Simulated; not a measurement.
Start from this file.

```
Mg O
1.0
     3.00792    0.00000    0.00000
     0.00000    3.00792    0.00000
     0.00000    0.00000   25.63461
Mg O
6 6
Direct
  0.50000 0.50000 0.29257
  0.00000 0.00000 0.37554
  0.50000 0.50000 0.45851
  0.00000 0.00000 0.54149
  0.50000 0.50000 0.62446
  0.00000 0.00000 0.70743
  0.00000 0.00000 0.29257
  0.50000 0.50000 0.37554
  0.00000 0.00000 0.45851
  0.50000 0.50000 0.54149
  0.00000 0.00000 0.62446
  0.50000 0.50000 0.70743
```

**Work out the structure from the coordinates.**

The material is MgO. Cell content 6 Mg, 6 O; Z = 6. Mg takes three kinds of site: two a cell with five O in a square pyramidal arrangement at 2.13 Å; two a cell with six O in an octahedral arrangement at 2.13 Å; two a cell with six O in an octahedral arrangement at 2.13 Å. O takes three kinds of site: two a cell with five Mg in a square pyramidal arrangement at 2.13 Å; two a cell with six Mg in an octahedral arrangement at 2.13 Å; two a cell with six Mg in an octahedral arrangement at 2.13 Å. The contacts within bonding distance build MgO layers parallel to (001).

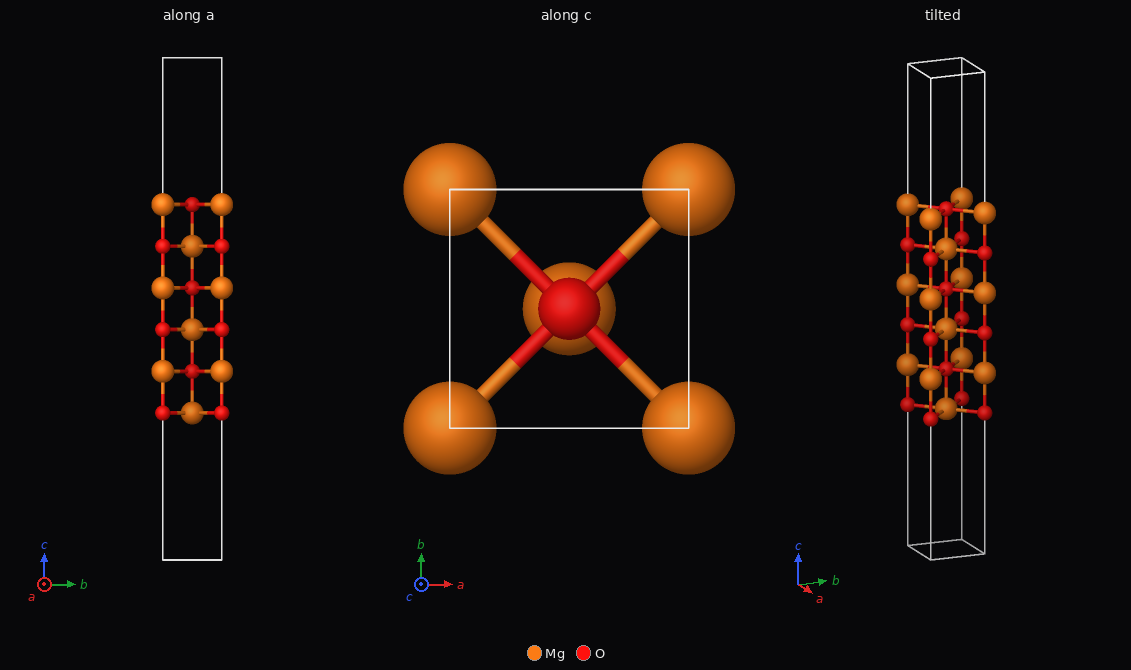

The figure gives a ball-and-stick picture of the atoms, viewed along the a axis, along the c axis and slightly off an axis. The frame is the simulation cell; atoms at its boundary are shown with their periodic copies.

Origin of the cell: a structure based on an entry of the Crystallography Open Database, from which, or from its relaxed cell, a slab was cut. Earlier steps of the study, as a rule a relaxation of our own, may have changed the cell and positions, so they can lie some per cent off the listed ones. The program was used for an electronic-structure calculation on it.

Cost: the PBE single point behind this (12 atoms in its input) took 8.4 s on one thread of Intel Xeon 6975P-C (Granite Rapids), with a peak memory of 0.57 GiB. Command: `dft run input.yaml --threads 1 --pin off --max-ram 2560MiB --backend cpu --events-out ev --progress --plain --runs-dir out`. The host was shared, and the program was a development build.
